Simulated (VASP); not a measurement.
System: Al.

```
CELL_PARAMETERS angstrom
3.18244 0.00000 0.00000
0.00000 3.18244 0.00796
0.00000 0.00796 3.18244
ATOMIC_POSITIONS crystal
Al 0.00000 0.00000 0.00000
Al 0.50000 0.50000 0.50000
```

Space group Fmmm; a structure from a database of computed crystals, not necessarily the ambient phase; changed on purpose from its base cell (strain +0.0050 x Voigt [0, 0, 0, 1, 0, 0], atoms carried along); computed pressure about 4 GPa in this cell.

Theory: Kohn-Sham DFT of a periodic cell, PBE, VASP PAW PBE potentials, recommended in VASP 6.6.1.

Q: What can the converged valence pseudo-density and electron localisation function tell about the bonding?

A: Al–Al (2.76 Å): ρ at the midpoint is about 0.21 e/Å³; the ELF peaks at about 0.65 between the atoms.

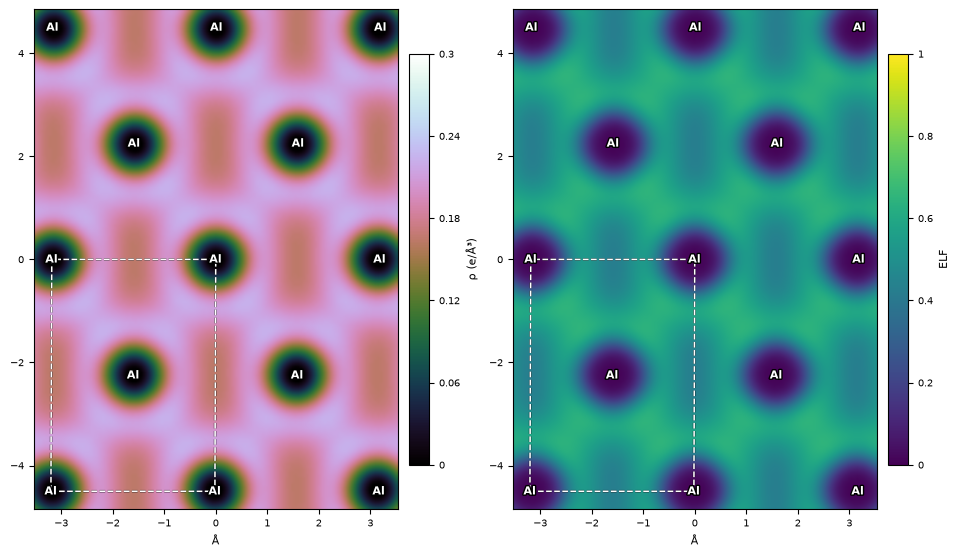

Computed valence pseudo-density and electron localisation function on the (101̄) plane of the standardised cell, in this order. 

In a PAW calculation such maps are meaningful between the atoms, not at the nuclei.

The PBE single point behind this needed 72 s on one MPI rank of Intel Xeon Platinum 8259CL (Skylake/Cascade Lake). The command was `mpirun -np 1 vasp_std > vasp.out`. The host was shared, so the time is rough.
